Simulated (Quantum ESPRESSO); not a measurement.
Co: single-point calculation

The run: single-point calculation of Co (Im-3m, 1 atom in the cell). Method and program: Kohn-Sham DFT of a periodic cell, PBE, SSSP 1.3 efficiency PBE, spin-polarised (Quantum ESPRESSO 7.5).

The structure derives from a Materials Project entry. The volume is scaled by 0.96.

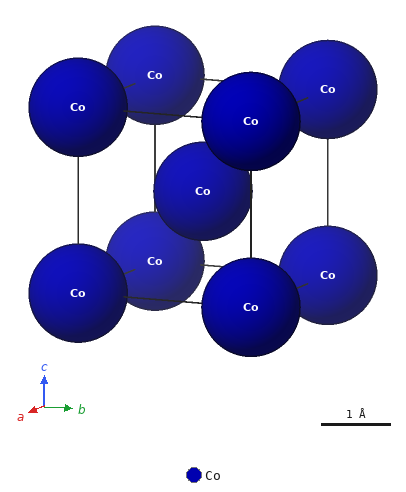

**Figure 1.** The structure (spheres-only view of the cell 2 times as large as that of the calculation, set on its symmetry axes, seen slightly off an axis).

### Summary

```csv
quantity,value
outcome,converged
space group (tolerance 0.01 Å),Im-3m (229)
electrons treated,17
free energy,−4061.0631 eV
Fermi energy,19.423 eV
gap on the k-point mesh,none (metallic)
net moment of the cell,1.71 μB
integrated absolute moment,1.86 μB
pressure,9.65 GPa
largest force (length of the vector),under 0.001 eV/Å
hardware,"1 thread of Intel Xeon (Sapphire Rapids), 16 GiB of memory available, shared host"
wall time,21 s
peak memory,0.11 GiB
```

The cell is under a pressure of 9.7 GPa at this level, so it is not at its equilibrium volume.

### Input
```
&CONTROL
  calculation = 'scf'
  prefix = 'pwscf'
  outdir = './tmp'
  pseudo_dir = './pseudo'
  tprnfor = .true.
  tstress = .true.
  disk_io = 'nowf'
/
&SYSTEM
  ibrav = 0
  nat = 1
  ntyp = 1
  ecutwfc = 55
  ecutrho = 440
  nbnd = 18
  occupations = 'smearing'
  smearing = 'fd'
  degauss = 0.00367493
  nspin = 2
  starting_magnetization(1) = 0.1176
/
&ELECTRONS
  conv_thr = 2d-10
  electron_maxstep = 120
  mixing_beta = 0.3
/
ATOMIC_SPECIES
Co    58.9332 Co_pbe_v1.2.uspp.F.UPF
CELL_PARAMETERS angstrom
  -1.3833674064    1.3833674064    1.3833674064
   1.3833674064   -1.3833674064    1.3833674064
   1.3833674064    1.3833674064   -1.3833674064
ATOMIC_POSITIONS crystal
Co     0.0000000000    0.0000000000    0.0000000000
K_POINTS automatic
13 13 13 0 0 0
```

Launch command:
```bash
OMP_NUM_THREADS=1 pw.x -in pw.in > pw.out
```

### What the program printed
```
This program is part of the open-source Quantum ESPRESSO suite
     for quantum simulation of materials; please cite
         "P. Giannozzi et al., J. Phys.:Condens. Matter 21 395502 (2009);
         "P. Giannozzi et al., J. Phys.:Condens. Matter 29 465901 (2017);
         "P. Giannozzi et al., J. Chem. Phys. 152 154105 (2020);
          URL
     in publications or presentations arising from this work. More details at

     Message from routine setup:
     using ibrav=0 with symmetry is DISCOURAGED, use correct ibrav instead

     Subspace diagonalization in iterative solution of the eigenvalue problem:
     a serial algorithm will be used

     G-vector sticks info
     --------------------
     sticks:   dense  smooth     PW     G-vecs:    dense   smooth      PW
     Sum         677     341    117                11057     3997     791

     Using Slab Decomposition

     bravais-lattice index     =            0
     lattice parameter (alat)  =       4.5279  a.u.
     unit-cell volume          =      71.4610 (a.u.)^3
     number of atoms/cell      =            1
     number of atomic types    =            1
     number of electrons       =        17.00
     number of Kohn-Sham states=           18
     kinetic-energy cutoff     =      55.0000  Ry
     charge density cutoff     =     440.0000  Ry
     scf convergence threshold =      2.0E-10
     mixing beta               =       0.3000
     number of iterations used =            8  plain     mixing
     Exchange-correlation= SLA  PW   PBE  PBE
                           (   1   4   3   4   0   0   0)

     celldm(1)=   4.527902  celldm(2)=   0.000000  celldm(3)=   0.000000
     celldm(4)=   0.000000  celldm(5)=   0.000000  celldm(6)=   0.000000

     crystal axes: (cart. coord. in units of alat)
               a(1) = (  -0.577350   0.577350   0.577350 )
               a(2) = (   0.577350  -0.577350   0.577350 )
               a(3) = (   0.577350   0.577350  -0.577350 )

     reciprocal axes: (cart. coord. in units 2 pi/alat)
               b(1) = (  0.000000  0.866025  0.866025 )
               b(2) = (  0.866025  0.000000  0.866025 )
               b(3) = (  0.866025  0.866025  0.000000 )

     PseudoPot. # 1 for Co read from file:
     Co_pbe_v1.2.uspp.F.UPF
     Pseudo is Ultrasoft + core correction, Zval = 17.0
     Generated by new atomic code, or converted to UPF format
     Using radial grid of  863 points,  6 beta functions with:
                l(1) =   0
                l(2) =   0
                l(3) =   1
                l(4) =   1
                l(5) =   2
                l(6) =   2
     Q(r) pseudized with  8 coefficients,  rinner =    1.200   1.200   1.200
                                                       1.200   1.200

     atomic species   valence    mass     pseudopotential
     Co               17.00    58.93320     Co( 1.00)

     Starting magnetic structure
     atomic species   magnetization
     Co              0.118

     48 Sym. Ops., with inversion, found

   Cartesian axes

     site n.     atom                  positions (alat units)
         1        Co     tau(   1) = (   0.0000000   0.0000000   0.0000000  )

     number of k points=    84  Fermi-Dirac smearing, width (Ry)=  0.0037
                       cart. coord. in units 2pi/alat
        k(    1) = (   0.0000000   0.0000000   0.0000000), wk =   0.0004552
        k(    2) = (   0.0666173   0.0666173   0.0000000), wk =   0.0054620
        k(    3) = (   0.1332347   0.1332347   0.0000000), wk =   0.0054620
        k(    4) = (   0.1998520   0.1998520   0.0000000), wk =   0.0054620
        k(    5) = (   0.2664694   0.2664694   0.0000000), wk =   0.0054620
        k(    6) = (   0.3330867   0.3330867   0.0000000), wk =   0.0054620
        k(    7) = (   0.3997040   0.3997040   0.0000000), wk =   0.0054620
        k(    8) = (   0.1332347   0.0666173   0.0666173), wk =   0.0109240
        k(    9) = (   0.1998520   0.1332347   0.0666173), wk =   0.0218480
        k(   10) = (   0.2664694   0.1998520   0.0666173), wk =   0.0218480
        k(   11) = (   0.3330867   0.2664694   0.0666173), wk =   0.0218480
        k(   12) = (   0.3997040   0.3330867   0.0666173), wk =   0.0218480
        k(   13) = (   0.4663214   0.3997040   0.0666173), wk =   0.0109240
        k(   14) = (   0.2664694   0.1332347   0.1332347), wk =   0.0109240
        k(   15) = (   0.3330867   0.1998520   0.1332347), wk =   0.0218480
        k(   16) = (   0.3997040   0.2664694   0.1332347), wk =   0.0218480
        k(   17) = (   0.4663214   0.3330867   0.1332347), wk =   0.0218480
        k(   18) = (   0.3997040   0.1998520   0.1998520), wk =   0.0109240
        k(   19) = (   0.4663214   0.2664694   0.1998520), wk =   0.0218480
        k(   20) = (   0.5329387   0.3330867   0.1998520), wk =   0.0109240
        k(   21) = (   0.5329387   0.2664694   0.2664694), wk =   0.0109240
        k(   22) = (   0.1332347   0.1332347   0.1332347), wk =   0.0036413
        k(   23) = (   0.1998520   0.1998520   0.1332347), wk =   0.0109240
        k(   24) = (   0.2664694   0.2664694   0.1332347), wk =   0.0109240
        k(   25) = (   0.3330867   0.3330867   0.1332347), wk =   0.0109240
        k(   26) = (   0.3997040   0.3997040   0.1332347), wk =   0.0109240
        k(   27) = (   0.0000000   0.0000000   0.1332347), wk =   0.0027310
        k(   28) = (   0.2664694   0.1998520   0.1998520), wk =   0.0109240
        k(   29) = (   0.3330867   0.2664694   0.1998520), wk =   0.0218480
        k(   30) = (   0.3997040   0.3330867   0.1998520), wk =   0.0218480
        k(   31) = (   0.4663214   0.3997040   0.1998520), wk =   0.0109240
        k(   32) = (   0.0000000  -0.0666173   0.1998520), wk =   0.0109240
        k(   33) = (   0.3997040   0.2664694   0.2664694), wk =   0.0109240
        k(   34) = (   0.4663214   0.3330867   0.2664694), wk =   0.0218480
        k(   35) = (   0.0000000  -0.1332347   0.2664694), wk =   0.0109240
        k(   36) = (   0.0666173  -0.0666173   0.2664694), wk =   0.0109240
        k(   37) = (   0.5329387   0.3330867   0.3330867), wk =   0.0036413
        k(   38) = (   0.0000000  -0.1998520   0.3330867), wk =   0.0109240
        k(   39) = (   0.0666173  -0.1332347   0.3330867), wk =   0.0218480
        k(   40) = (   0.0000000  -0.2664694   0.3997040), wk =   0.0109240
        k(   41) = (   0.0666173  -0.1998520   0.3997040), wk =   0.0218480
        k(   42) = (   0.1332347  -0.1332347   0.3997040), wk =   0.0109240
        k(   43) = (   0.0000000  -0.3330867   0.4663214), wk =   0.0109240
        k(   44) = (   0.0666173  -0.2664694   0.4663214), wk =   0.0218480
        k(   45) = (   0.1332347  -0.1998520   0.4663214), wk =   0.0218480
        k(   46) = (  -0.7994081  -0.3330867  -0.3330867), wk =   0.0109240
        k(   47) = (  -0.7327907  -0.2664694  -0.3330867), wk =   0.0218480
        k(   48) = (  -0.6661734  -0.1998520  -0.3330867), wk =   0.0109240
        k(   49) = (  -0.6661734  -0.2664694  -0.2664694), wk =   0.0109240
        k(   50) = (   0.2664694   0.2664694   0.2664694), wk =   0.0036413
        k(   51) = (   0.3330867   0.3330867   0.2664694), wk =   0.0109240
        k(   52) = (   0.3997040   0.3997040   0.2664694), wk =   0.0109240
        k(   53) = (   0.0000000   0.0000000   0.2664694), wk =   0.0027310
        k(   54) = (   0.3997040   0.3330867   0.3330867), wk =   0.0109240
        k(   55) = (   0.4663214   0.3997040   0.3330867), wk =   0.0109240
        k(   56) = (   0.0000000  -0.0666173   0.3330867), wk =   0.0109240
        k(   57) = (   0.0000000  -0.1332347   0.3997040), wk =   0.0109240
        k(   58) = (   0.0666173  -0.0666173   0.3997040), wk =   0.0109240
        k(   59) = (   0.0000000  -0.1998520   0.4663214), wk =   0.0109240
        k(   60) = (   0.0666173  -0.1332347   0.4663214), wk =   0.0218480
        k(   61) = (   0.0000000  -0.2664694   0.5329387), wk =   0.0109240
        k(   62) = (   0.0666173  -0.1998520   0.5329387), wk =   0.0218480
        k(   63) = (   0.1332347  -0.1332347   0.5329387), wk =   0.0109240
        k(   64) = (  -0.7994081  -0.2664694  -0.2664694), wk =   0.0109240
        k(   65) = (  -0.7327907  -0.1998520  -0.2664694), wk =   0.0218480
        k(   66) = (  -0.6661734  -0.1998520  -0.1998520), wk =   0.0036413
        k(   67) = (   0.3997040   0.3997040   0.3997040), wk =   0.0036413
        k(   68) = (   0.0000000   0.0000000   0.3997040), wk =   0.0027310
        k(   69) = (   0.0000000  -0.0666173   0.4663214), wk =   0.0109240
        k(   70) = (   0.0000000  -0.1332347   0.5329387), wk =   0.0109240
        k(   71) = (   0.0666173  -0.0666173   0.5329387), wk =   0.0109240
        k(   72) = (   0.0000000  -0.1998520   0.5995560), wk =   0.0109240
        k(   73) = (   0.0666173  -0.1332347   0.5995560), wk =   0.0218480
        k(   74) = (  -0.7994081  -0.1998520  -0.1998520), wk =   0.0109240
        k(   75) = (  -0.7327907  -0.1332347  -0.1998520), wk =   0.0109240
        k(   76) = (   0.0000000   0.0000000   0.5329387), wk =   0.0027310
        k(   77) = (   0.0000000  -0.0666173   0.5995560), wk =   0.0109240
        k(   78) = (   0.0000000  -0.1332347   0.6661734), wk =   0.0109240
        k(   79) = (   0.0666173  -0.0666173   0.6661734), wk =   0.0109240
        k(   80) = (  -0.7994081  -0.1332347  -0.1332347), wk =   0.0109240
        k(   81) = (   0.0000000   0.0000000   0.6661734), wk =   0.0027310
        k(   82) = (   0.0000000  -0.0666173   0.7327907), wk =   0.0109240
        k(   83) = (  -0.7994081  -0.0666173  -0.0666173), wk =   0.0036413
        k(   84) = (   0.0000000   0.0000000   0.7994081), wk =   0.0027310

     Dense  grid:    11057 G-vectors     FFT dimensions: (  32,  32,  32)

     Smooth grid:     3997 G-vectors     FFT dimensions: (  24,  24,  24)

     Check: negative core charge=   -0.000039
     Generating pointlists ...
     new r_m :   0.4125 (alat units)  1.8678 (a.u.) for type    1

     Initial potential from superposition of free atoms

     starting charge      16.0000, renormalised to      17.0000
     Starting wfcs are   13 randomized atomic wfcs +    5 random wfcs

     Self-consistent Calculation

     iteration #  1     ecut=    55.00 Ry     beta= 0.30
     Davidson diagonalization with overlap
     ethr =  1.00E-02,  avg # of iterations =  5.1

     total energy              =    -297.02112489 Ry
     estimated scf accuracy    <       6.82275536 Ry

     total magnetization       =     1.60 Bohr mag/cell
     absolute magnetization    =     1.61 Bohr mag/cell

     iteration #  2     ecut=    55.00 Ry     beta= 0.30
     Davidson diagonalization with overlap
     ethr =  1.00E-02,  avg # of iterations =  2.0

     total energy              =    -298.44178588 Ry
     estimated scf accuracy    <       0.21006042 Ry

     total magnetization       =     1.65 Bohr mag/cell
     absolute magnetization    =     1.72 Bohr mag/cell

     iteration #  3     ecut=    55.00 Ry     beta= 0.30
     Davidson diagonalization with overlap
     ethr =  1.24E-03,  avg # of iterations =  1.0

     total energy              =    -298.48109268 Ry
     estimated scf accuracy    <       0.00572165 Ry

     total magnetization       =     1.72 Bohr mag/cell
     absolute magnetization    =     1.80 Bohr mag/cell

     iteration #  4     ecut=    55.00 Ry     beta= 0.30
     Davidson diagonalization with overlap
     ethr =  3.37E-05,  avg # of iterations =  2.0

     total energy              =    -298.48216265 Ry
     estimated scf accuracy    <       0.00152837 Ry

     total magnetization       =     1.70 Bohr mag/cell
     absolute magnetization    =     1.81 Bohr mag/cell

     iteration #  5     ecut=    55.00 Ry     beta= 0.30
     Davidson diagonalization with overlap
     ethr =  8.99E-06,  avg # of iterations =  2.1

     total energy              =    -298.48260638 Ry
     estimated scf accuracy    <       0.00018487 Ry

     total magnetization       =     1.71 Bohr mag/cell
     absolute magnetization    =     1.84 Bohr mag/cell

     iteration #  6     ecut=    55.00 Ry     beta= 0.30
     Davidson diagonalization with overlap
     ethr =  1.09E-06,  avg # of iterations =  1.3

     total energy              =    -298.48262697 Ry
     estimated scf accuracy    <       0.00009791 Ry

     total magnetization       =     1.71 Bohr mag/cell
     absolute magnetization    =     1.85 Bohr mag/cell

     iteration #  7     ecut=    55.00 Ry     beta= 0.30
     Davidson diagonalization with overlap
     ethr =  5.76E-07,  avg # of iterations =  1.0

     total energy              =    -298.48262496 Ry
     estimated scf accuracy    <       0.00002881 Ry

     total magnetization       =     1.71 Bohr mag/cell
     absolute magnetization    =     1.86 Bohr mag/cell

     iteration #  8     ecut=    55.00 Ry     beta= 0.30
     Davidson diagonalization with overlap
     ethr =  1.69E-07,  avg # of iterations =  1.3

     total energy              =    -298.48263269 Ry
     estimated scf accuracy    <       0.00000026 Ry

     total magnetization       =     1.71 Bohr mag/cell
     absolute magnetization    =     1.86 Bohr mag/cell

     iteration #  9     ecut=    55.00 Ry     beta= 0.30
     Davidson diagonalization with overlap
     ethr =  1.52E-09,  avg # of iterations =  2.0

     total energy              =    -298.48263285 Ry
     estimated scf accuracy    <       0.00000008 Ry

     total magnetization       =     1.71 Bohr mag/cell
     absolute magnetization    =     1.86 Bohr mag/cell

     iteration # 10     ecut=    55.00 Ry     beta= 0.30
     Davidson diagonalization with overlap
     ethr =  4.86E-10,  avg # of iterations =  1.5

     total energy              =    -298.48263291 Ry
     estimated scf accuracy    <       0.00000003 Ry

     total magnetization       =     1.71 Bohr mag/cell
     absolute magnetization    =     1.86 Bohr mag/cell

     iteration # 11     ecut=    55.00 Ry     beta= 0.30
     Davidson diagonalization with overlap
     ethr =  1.73E-10,  avg # of iterations =  1.4

     Magnetic moment per site  (integrated on atomic sphere of radius R)
     atom   1 (R=0.413)  charge= 15.4148  magn=  1.7812

     End of self-consistent calculation

     Number of k-points >= 100: set verbosity='high' to print the bands.

     the Fermi energy is    19.4231 ev

!    total energy              =    -298.48263294 Ry
     estimated scf accuracy    <          3.3E-11 Ry
     smearing contrib. (-TS)   =      -0.00095653 Ry
     internal energy E=F+TS    =    -298.48167641 Ry

     The total energy is F=E-TS. E is the sum of the following terms:
     one-electron contribution =    -151.88493229 Ry
     hartree contribution      =      87.27219964 Ry
     xc contribution           =     -32.70906897 Ry
     ewald contribution        =    -201.15987479 Ry

     total magnetization       =     1.71 Bohr mag/cell
     absolute magnetization    =     1.86 Bohr mag/cell

     convergence has been achieved in  11 iterations

     Forces acting on atoms (cartesian axes, Ry/au):

     atom    1 type  1   force =     0.00000000    0.00000000    0.00000000

     Total force =     0.000000     Total SCF correction =     0.000000

     Computing stress (Cartesian axis) and pressure

          total   stress  (Ry/bohr**3)                   (kbar)     P=       96.52
   0.00065613  -0.00000000  -0.00000000           96.52       -0.00       -0.00
  -0.00000000   0.00065613  -0.00000000           -0.00       96.52       -0.00
  -0.00000000  -0.00000000   0.00065613           -0.00       -0.00       96.52

=------------------------------------------------------------------------------=
   JOB DONE.
=------------------------------------------------------------------------------=
```

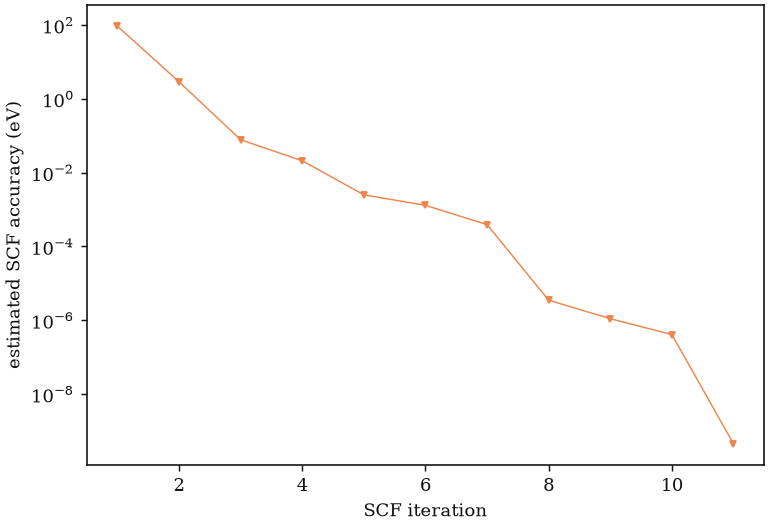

**Figure 2.** Convergence of the self-consistent field: estimated SCF accuracy against the iteration. The field takes 11 iterations in all.
